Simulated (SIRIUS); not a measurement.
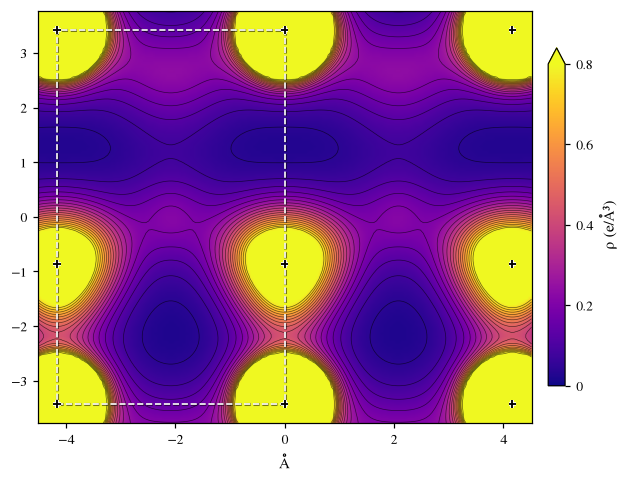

The electron density on a plane through atoms (crosses mark nuclei in the plane).

Method: SIRIUS, Kohn-Sham DFT of a periodic cell, PBEsol, all-electron FP-LAPW.

Candidates:
A. InP, a = 4.17 Å, b = 4.17 Å, c = 6.84 Å, α = 90.00°, β = 90.00°, γ = 120.00°. Space group P6₃mc; a structure from a database of computed crystals, not necessarily the ambient phase.
B. Ge, a = 5.66 Å, b = 5.66 Å, c = 5.66 Å, α = 90.00°, β = 90.00°, γ = 90.00°. Space group Fd-3m.
C. CuO, a = 4.68 Å, b = 3.42 Å, c = 5.13 Å, α = 90.00°, β = 99.54°, γ = 90.00°. Space group C2/c; not relaxed (largest force 0.4 eV/Å).

### Which candidate gave the map?

Candidate A: InP on the (100) plane of the conventional cell, which holds In and P. In–P (2.56 Å): ρ is about 0.43 e/Å³ halfway.

Run times: 3 timed runs behind this (PBEsol single point; inputs of 2 to 4 atoms) took 43 s to 23 min of wall time each, on one thread of Arm Neoverse V1 or Arm Neoverse V2. The hosts were shared with other jobs, which can slow a run.
